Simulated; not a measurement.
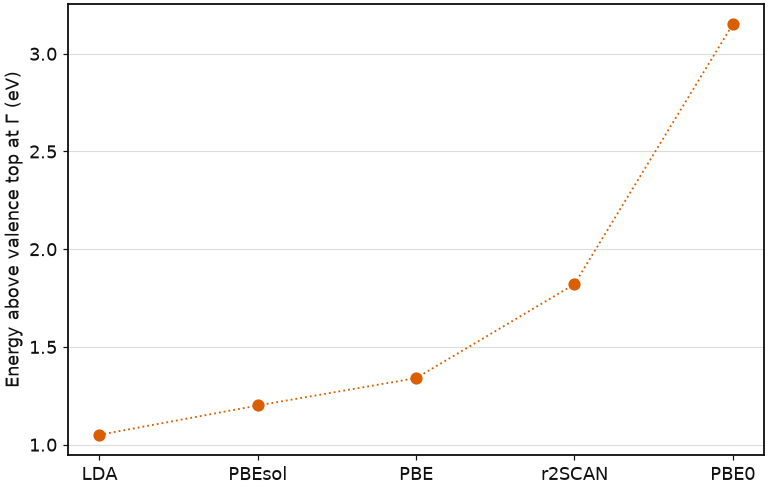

Lowest conduction level at Γ, counted from the valence-band top at Γ, by several methods on one cell of zincblende AgI, space group F-43m, 2 atoms in the primitive cell; cubic a = 6.473 Å. All runs are without spin-orbit coupling and carry no moments.

| method | program | Γ (eV) |
| --- | --- | --- |
| LDA | unnamed code | 1.05 |
| PBEsol | unnamed code | 1.20 |
| PBE | unnamed code | 1.34 |
| r2SCAN | unnamed code | 1.82 |
| PBE0 | unnamed code | 3.15 |

### What does HSE06 give? It was run as: HSE06, built-in PAW, 6×6×6 k mesh, 420 eV cutoff, Fermi-Dirac smearing of 0.05 eV.

HSE06 screens off the long-range part of PBE0's exact exchange, so it lies between PBE and PBE0, here 0.66 eV under PBE0 at Γ. HSE06 gives 2.49 eV at Γ, which is +1.15 eV from PBE at Γ.

### How do the methods rank at Γ?

From low to high: LDA 1.05, PBEsol 1.20, PBE 1.34, r2SCAN 1.82, HSE06 2.49, PBE0 3.15 eV.

Settings. LDA: built-in PAW, 7×7×7 k mesh, 420 eV cutoff, Fermi-Dirac smearing of 0.05 eV. PBEsol: built-in PAW, 7×7×7 k mesh, 420 eV cutoff, Fermi-Dirac smearing of 0.05 eV. PBE: built-in PAW, 7×7×7 k mesh, 420 eV cutoff, Fermi-Dirac smearing of 0.05 eV. r2SCAN: built-in PAW, 7×7×7 k mesh, 500 eV cutoff, Fermi-Dirac smearing of 0.05 eV. PBE0: built-in PAW, 6×6×6 k mesh, 420 eV cutoff, Fermi-Dirac smearing of 0.05 eV.

These are six of the 15 methods that were run on this cell. Spin-orbit coupling is left out, which matters for I. LDA, PBEsol, r2SCAN, HSE06 and PBE0: the PAW data sets were made with another functional. LDA, GGA and most meta-GGA functionals understate gaps.

Time and hardware: 6 timed runs behind this (inputs of 2 atoms) took 3.9 to 80 s of wall time each (median 20 s), on 1 to 2 threads of various AMD EPYC and Intel Xeon processors, plus one NVIDIA H100 GPU for 2 of the runs. Of these: PBEsol single point, 3.9 s on 2 threads; LDA band structure, 12 s on one thread; r2SCAN band structure, 28 s on 2 threads; HSE06 band structure, 80 s on one NVIDIA H100 GPU, with 2 threads. Each time covers all that its run computed. The hosts were shared, so the times are rough. The program was a development build.
